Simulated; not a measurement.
**HoAg: density, localisation and related maps**

```
CELL_PARAMETERS angstrom
3.55135 0.00000 0.00000
0.00000 3.55135 0.00000
0.00000 0.00000 3.55135
ATOMIC_POSITIONS crystal
Ho 0.50000 0.50000 0.50000
Ag 0.00000 0.00000 0.00000
```

Space group Pm-3m; computed pressure about 7 GPa in this cell; the SCF solution may not be the lowest one; no Hubbard U on the f states and no spin–orbit coupling; the program warned that a lower state may break the symmetry and an open shell was started evenly filled; spin-polarised.

The calculation used Kohn-Sham DFT of a periodic cell, PBE, built-in PAW.

The density is the valence pseudo-density of a PAW calculation; it isn't the true density close to the nuclei.

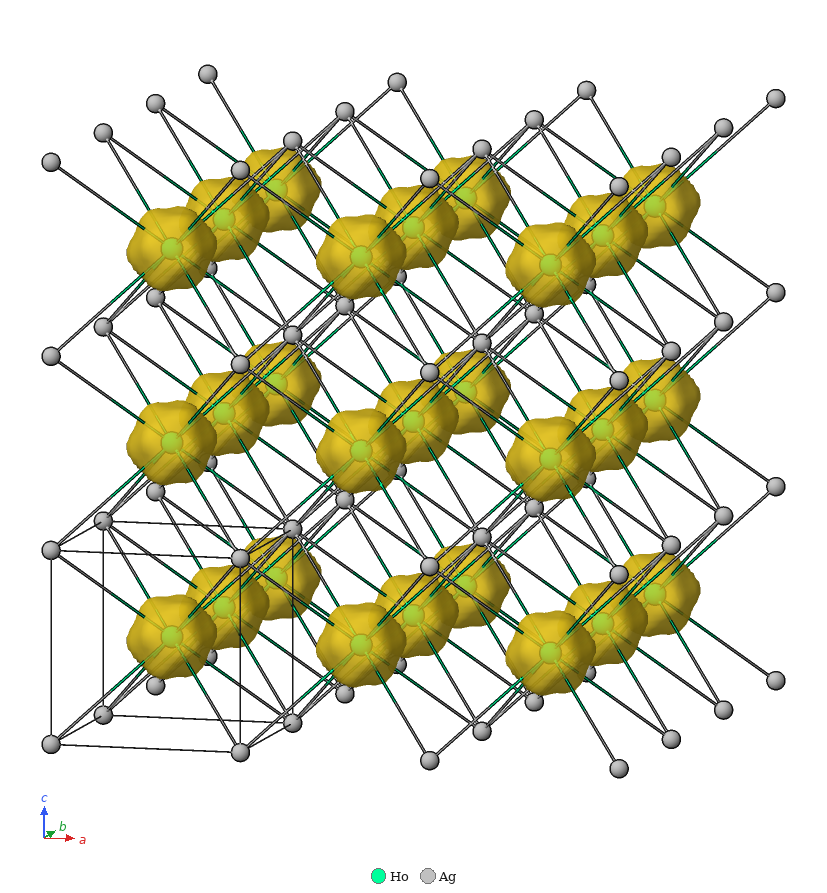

Figure 1. Isosurfaces of the spin density (up minus down) at +0.3 (yellow) and −0.3 e/Å³ (cyan), seen slightly off an axis. Sticks mark near contacts.

> Which atoms carry the moments, and with what signs?

The spin density sits on Ho: +3.5 μB in one cell of 2 atoms: parallel moments, as they must be, since the calculation's own cell holds one magnetic site. The cell of the calculation (2 atoms) carries 3.5 μB of net spin moment. Only one sign reaches the isovalue.

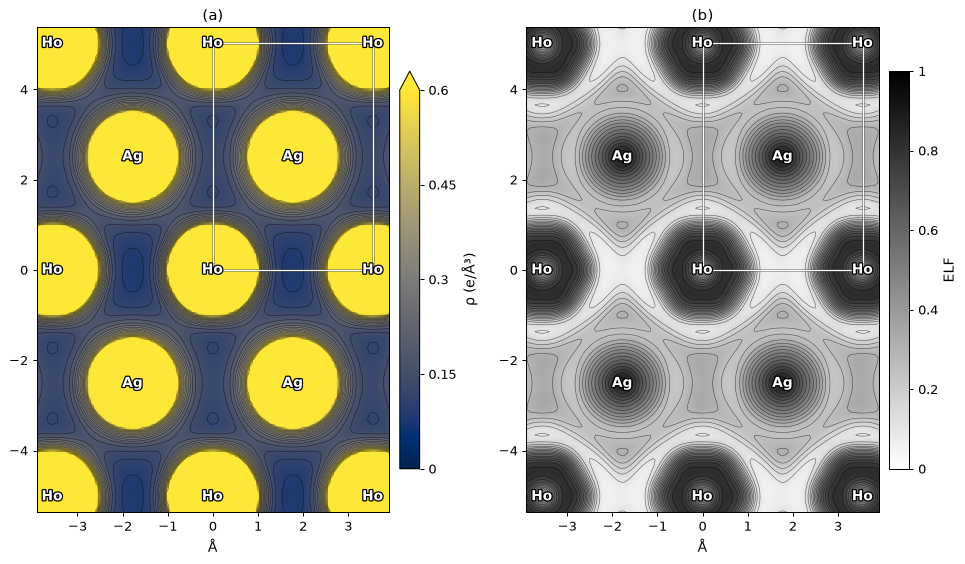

Figure 2. (a) valence pseudo-density; (b) ELF on the (11̄0) plane of the conventional cell.

> What do the fields say about this system?

Atoms in the plane: Ho and Ag.
Ho–Ag (3.08 Å): ρ at the midpoint is about 0.18 e/Å³; the ELF is about 0.20 at the midpoint (no localised pair shows between them).
Between the atoms the lowest density in this plane is 0.08 e/Å³.
The features right at Ho and Ag lie inside the PAW spheres, where the map follows smoothed inner orbitals and isn't to be read closely.

Run time: the PBE single point behind this (2 atoms in its input) took 43 s (wall time) on 2 threads of Arm Neoverse V2, with a peak memory of 0.44 GiB. Launch command: `dft run input.yaml --threads 2 --pin off --max-ram 5120MiB --backend cpu --events-out ev --progress --plain --runs-dir out`. The host was shared, and the program was a development build.
